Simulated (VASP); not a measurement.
System: La$_{2}$O$_{3}$.

```
La O
1.0
     6.26678    0.00000    0.00000
    -3.13339    5.42719    0.00000
     0.00000    0.00000    3.29977
La O
2 3
Cartesian
  0.0000 3.6181 1.6499
  3.1334 1.8090 1.6499
  1.5416 2.6701 0.0000
  -1.5918 2.7571 0.0000
  3.1836 0.0000 0.0000
```

Space group P-62m; a cell that goes back to a database of computed crystals (as listed there, or changed since), not necessarily the ambient phase.

The calculation used VASP, Kohn-Sham DFT of a periodic cell, PBE, VASP PAW PBE potentials, recommended.

> What can the converged valence pseudo-density and electron localisation function tell about the bonding?

La–O (2.45 Å): ρ is about 0.43 e/Å³ halfway; the ELF is about 0.25 at the midpoint: an ionic contact with no shared pair.

> Does the calculation give a band gap?

It is gapped, with a Kohn–Sham gap of 1.8 eV on the k-point mesh, an upper bound to the gap of this method.

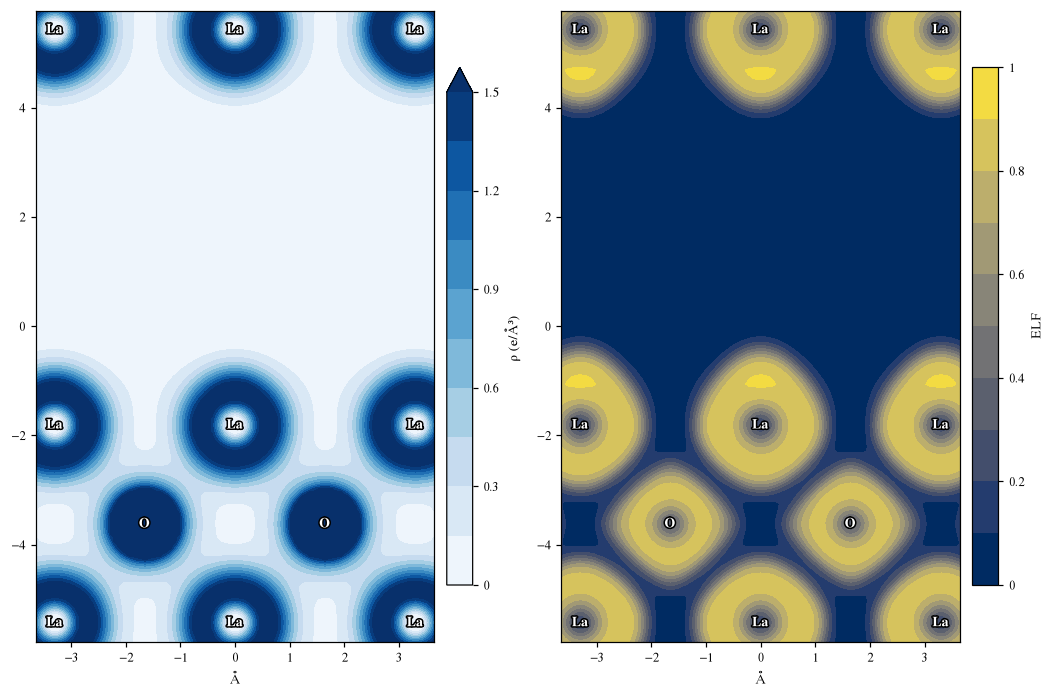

Computed valence pseudo-density and electron localisation function on the (110) plane of the conventional cell, in this order. 

In a PAW calculation such maps are meaningful between the atoms, not at the nuclei.

Cost: the PBE single point behind this (5 atoms in its input) needed 34 s (wall time) on one MPI rank of Intel Xeon Platinum 8488C (Sapphire Rapids). Launch command: `mpirun -np 1 vasp_std > vasp.out`. The host was shared with other jobs, which can slow a run.
